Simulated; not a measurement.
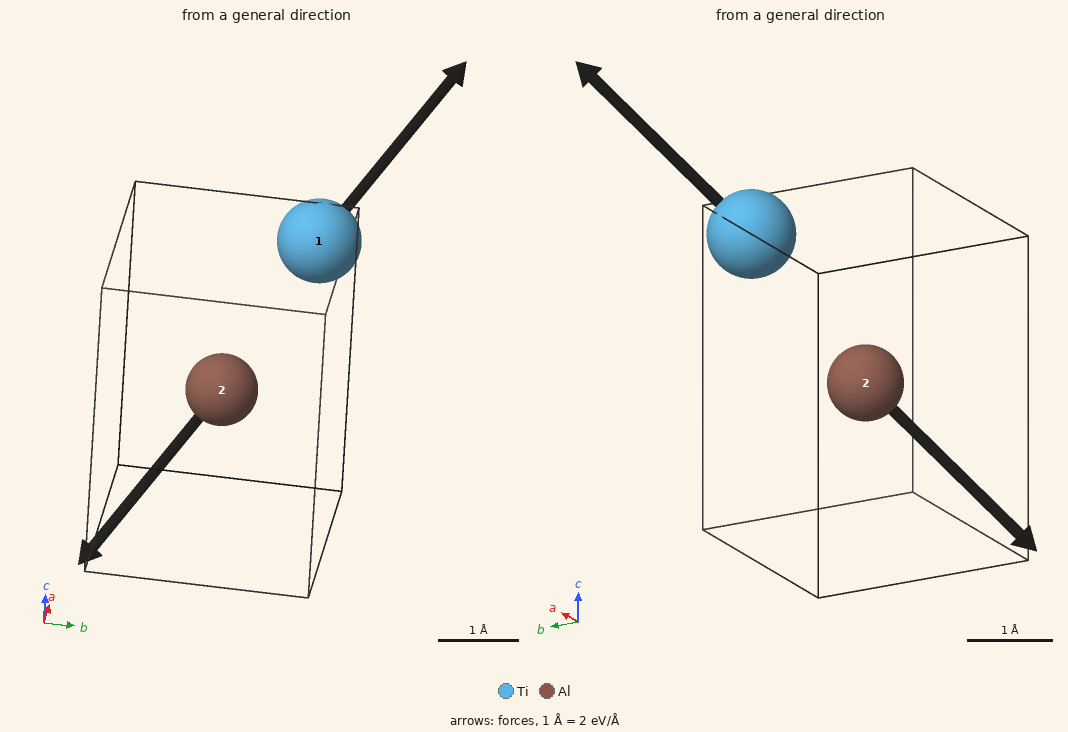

The crystal in a spheres-only representation, seen from two general directions. The frame is the simulation cell; atoms at its boundary are shown with their periodic copies. The arrows are the computed forces on the atoms.

System: TiAl. Computational set-up: DFT PBEsol, scalar-relativistic, plane waves, PAW, plane-wave cutoff 420 eV, a 16×16×12 k-point grid, Gaussian smearing of 0.15 eV, no spin polarisation.

Q: Has this structure been optimised to equilibrium?

A: No. The atoms still feel forces of up to about 4.8 eV/Å, far above a usual threshold of 0.01 to 0.03 eV/Å.

Q: On which atom is the force largest?

A: Ti1 and Al2, about 4.8 eV/Å.

Its origin is a structure as deposited in the Crystallography Open Database. The cell was then strained or its atoms displaced on purpose. The program was used for an electronic-structure calculation on it.

The PBEsol single point behind this (2 atoms in its input) took 25 s (wall time) on one thread of Intel Xeon Platinum 8259CL (Skylake/Cascade Lake), with a peak memory of 0.73 GiB. The host was shared with other jobs. The program was a development build.
